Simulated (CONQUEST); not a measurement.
## Energy of RbCl along an even scaling of the cell

System: RbCl (Fm-3m, 4 atoms in the cell).
Method: Kohn-Sham DFT of a periodic cell, PBEsol, PseudoDojo NC PBEsol, no spin polarisation (CONQUEST 1.3).

The 7 runs differ only in the geometry, by an even scaling of the cell at fixed fractional positions. The structure derives from an entry of the Crystallography Open Database.

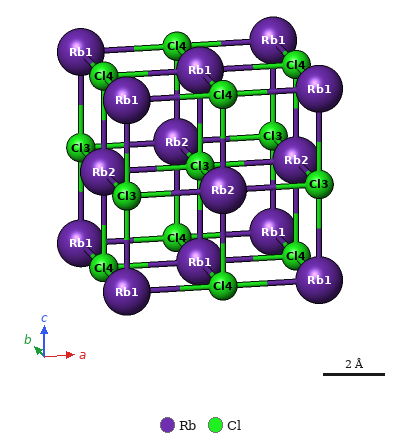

Figure 1. The structure of run 4 (ball-and-stick view of the cell 2 times as large as that of the calculation, set on its symmetry axes, seen slightly off an axis; atoms are numbered from 1 in the order of the input). An atom can appear more than once, as a periodic image.

## Input of run 4
```
IO.Title RbCl
IO.Coordinates coords.dat
IO.FractionalAtomicCoords T
IO.Iprint 2
IO.Iprint_init 1
General.NumberOfSpecies 2
General.PseudopotentialType hamann
AtomMove.TypeOfRun static
AtomMove.FullStress T
Grid.PointsAlongX 48
Grid.PointsAlongY 48
Grid.PointsAlongZ 64
DM.SolutionMethod diagon
Diag.MPMesh T
Diag.GammaCentred T
Diag.MPMeshX 6
Diag.MPMeshY 6
Diag.MPMeshZ 4
Diag.kT 0.00183747
minE.SCTolerance 1e-6
SC.MaxIters 100
IO.AtomChargeOutput T
%block ChemicalSpeciesLabel
1 85.470 Rb
2 35.450 Cl
%endblock
```

Command:
```bash
OMP_NUM_THREADS=1 Conquest
```

Lattice vectors (Å) and fractional positions of run 4:
```
   4.630135    0.000000    0.000000
   0.000000    4.630135    0.000000
   0.000000    0.000000    6.548000
Rb  0.000000  0.000000  0.000000
Rb  0.500000  0.500000  0.500000
Cl  0.000000  0.000000  0.500000
Cl  0.500000  0.500000  0.000000
```

Run 6 has the same physical settings and fractional positions; its lattice vectors (Å) are:
```
   4.691065    0.000000    0.000000
   0.000000    4.691065    0.000000
   0.000000    0.000000    6.634168
```

## Results, with one run withheld

| run | volume per atom (Å³) | free energy per atom, from the lowest run given (meV) | pressure (GPa) | gap on the mesh (eV) |
| --- | --- | --- | --- | --- |
| 1 | 32.989 | 6.63 | 1.20 | 5.12 |
| 2 | 33.690 | 2.55 | 0.77 | 5.05 |
| 3 | 34.392 | 0.35 | 0.25 | 4.99 |
| 4 | 35.094 | 0.00 | −0.07 | 4.92 |
| 5 | 35.796 | 1.06 | −0.44 | 4.86 |
| 6 | 36.498 | ? | ? | ? |
| 7 | 37.200 | 7.05 | −0.89 | 4.75 |

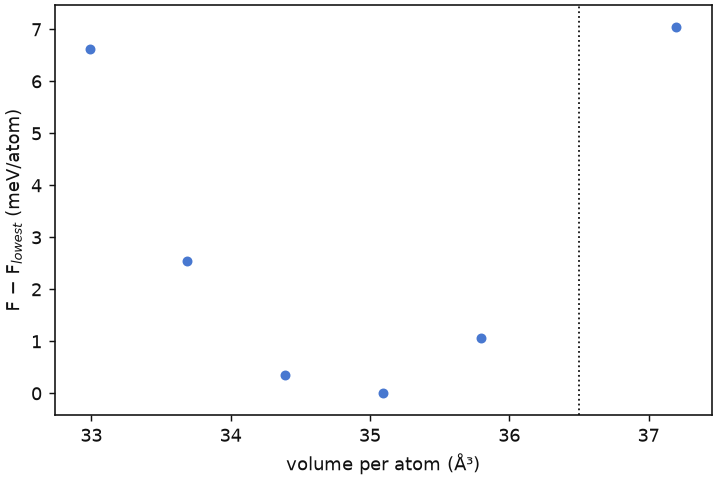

Figure 2. Free energy per atom of the runs given; the dotted line marks run 6.

Fit the runs given and predict run 6.

A cubic polynomial in V^(−2/3) (the Birch–Murnaghan form), fitted to the 6 runs given, misses them by at most 0.04 meV per atom. With x = V^(−2/3) − 0.09379 Å⁻², it reads F = −0.055136 + 191.3 x + 4.9775e+05 x² + 4.4504e+06 x³ (meV per atom). At run 6 it gives 3.48 meV per atom, and the run itself gives 3.52. The slope of the fit gives a pressure −dF/dV of −0.69 GPa there, and the run prints −0.69 GPa. The fit has its minimum at 34.922 Å³ per atom, where V d²F/dV² gives 17.7 GPa: the bulk modulus at this level, since symmetry fixes the shape and the positions. The gap on the mesh goes, without turning, from 5.12 eV in run 1 to 4.75 eV in run 7; run 6 has 4.80 eV. These are gaps of this functional on this mesh, which can miss the band edges; they aren't the measured gap.

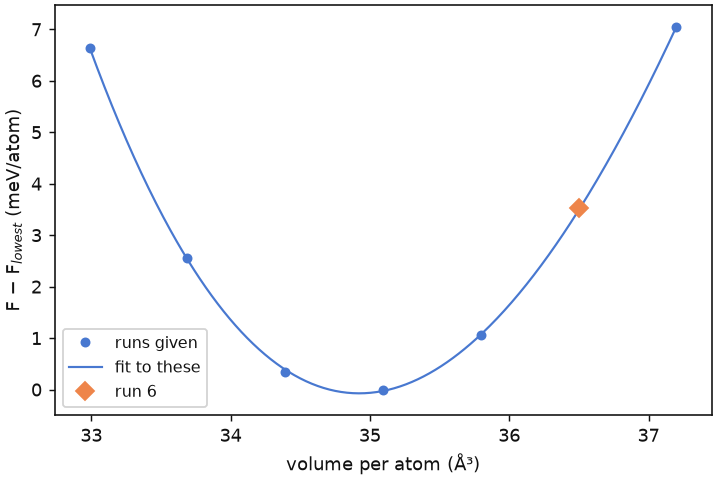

Figure 3. The fit and the withheld run.

## Some lines of the output (run 6)
```
[...]
      Using Fermi-Dirac smearing
          DFT Total Energy                 :       -87.053526396264189 Ha
          DFT Total Energy                 :       -87.072338638687881 Ha
          DFT Total Energy                 :       -87.072717362969726 Ha
          DFT Total Energy                 :       -87.072771551455659 Ha
          DFT Total Energy                 :       -87.072772972123630 Ha
          DFT Total Energy                 :       -87.072773004926290 Ha
          DFT Total Energy                 :       -87.072773019133550 Ha
      |* DFT total energy        =       -87.072773019133550 Ha
    force: Average pressure:     -0.68853775 GPa
```

Notes: With a small basis of atomic orbitals these values can differ much from converged plane-wave results.

Run times: 7 timed runs behind this (PBEsol equation of state) needed 62 to 70 s of wall time each (median 68 s), on one thread of Intel Xeon 6975P-C (Granite Rapids). The hosts were shared, so the times are rough.
